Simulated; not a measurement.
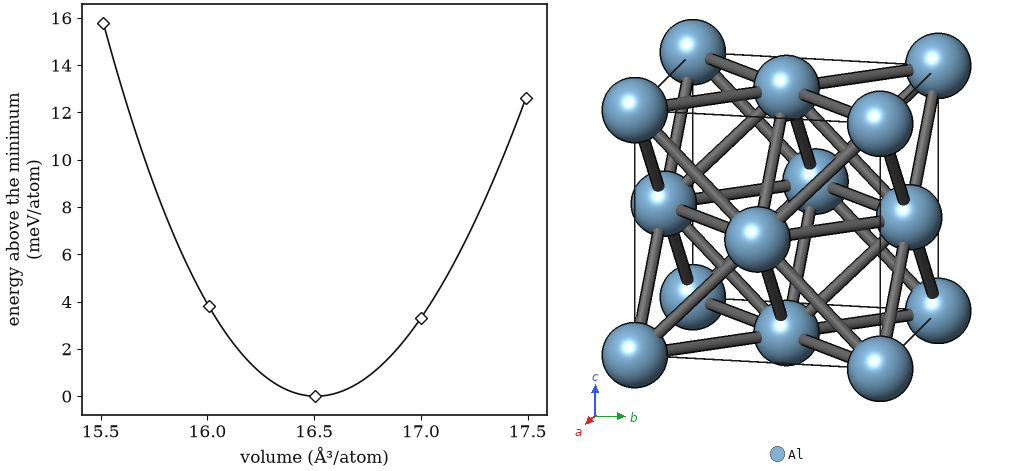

Method: third-order Birch-Murnaghan fit to density functional energies at scaled volumes of the given relaxed cell, shape and atoms relaxed at each volume (as far as symmetry leaves them free); energies count from the fitted minimum; plane waves with PAW datasets, Γ-centred k mesh. Level: PBE, no spin polarisation.

wave cutoff 420 eV; k mesh 18×18×18; occupations Gaussian; smearing width 0.1 eV.

Cell as given: a = 2.858 Å, b = 2.858 Å, c = 2.858 Å, α = 60.00°, β = 60.00°, γ = 60.00°; 1 atom.

**Figure.** Energy above the minimum against volume for Al, space group Fm-3m (No. 225). The conventional cell is drawn beside the plot.

A third-order Birch–Murnaghan fit gives V0 = 16.51 Å³/atom, B0 = 75.9 GPa and B′ = 4.0. The energy above the minimum is 15.8 meV/atom at volume 15.512 Å³/atom and 12.6 meV/atom at 17.493 Å³/atom; the lowest computed point is at volume 16.503 Å³/atom (0.0 meV/atom), and no other minimum shows. The solid is metallic at every point.

Input of one of the runs behind the figure:
```
crystal:
  lattice:
    - [0.0, 2.0407369317, 2.0407369317]
    - [2.0407369317, 0.0, 2.0407369317]
    - [2.0407369317, 2.0407369317, 0.0]
  atoms:
    - { symbol: Al, position: [0.0, 0.0, 0.0] }
basis:
  ecutwfc: 420
kpoints:
  mp_grid: { grid: [18, 18, 18] }
hamiltonian:
  xc: pbe
scf:
  occupations: { method: gaussian, width: 0.1 }
output:
  forces: true
  stress: true
  eigenvalues: true
```

Run as:
```bash
dft run input.yaml --threads 1 --pin off --max-ram 2560MiB --backend cpu --events-out ev --progress --plain --runs-dir out
```

Cost: 4 of the runs behind this (PBE single point) needed 1.4 s of wall time each, on one thread of Arm Neoverse V1. The hosts were shared, and the program was a development build.
